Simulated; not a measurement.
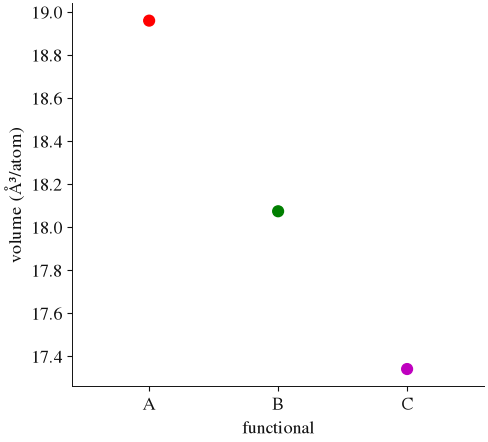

The figure shows the volume by functional for SrCu₂Ge₂, space group I4/mmm (No. 139). The labels are replaced by letters. In alphabetical order the cases are: LDA; PBE; PBE+D3(BJ).

The given structure:
```yaml
crystal:
  lattice:
    - [-2.12126, 2.12126, 5.11668]
    - [2.12126, -2.12126, 5.11668]
    - [2.12126, 2.12126, -5.11668]
  atoms:
    - { symbol: Sr, position: [0.00000, 0.00000, 0.00000] }
    - { symbol: Cu, position: [0.25000, 0.75000, 0.50000] }
    - { symbol: Cu, position: [0.75000, 0.25000, 0.50000] }
    - { symbol: Ge, position: [0.62698, 0.62698, 0.00000] }
    - { symbol: Ge, position: [0.37302, 0.37302, 0.00000] }
```

Method: volume and cell lengths of one structure relaxed by several density functionals; plane waves with PAW datasets, Γ-centred k mesh. All runs: no spin polarisation.

| setting | value |
| --- | --- |
| occupations | Gaussian |
| smearing width | 0.1 eV |

The space group named is that of the starting cell.

Which letter stands for which functional?

Answer. A: PBE (19.0 Å³/atom); B: PBE+D3(BJ) (18.1 Å³/atom); C: LDA (17.3 Å³/atom).

Wall time of the runs with 5 atoms in the input, where recorded: LDA cell relaxation, 3.4 min; PBE+D3(BJ) cell relaxation, 4 min; PBE cell relaxation, 4.6 min. They ran on one thread of AMD EPYC 7R43 (Zen 3). This isn't a like-for-like benchmark. The hosts were shared, so the times are rough. The program was a development build.
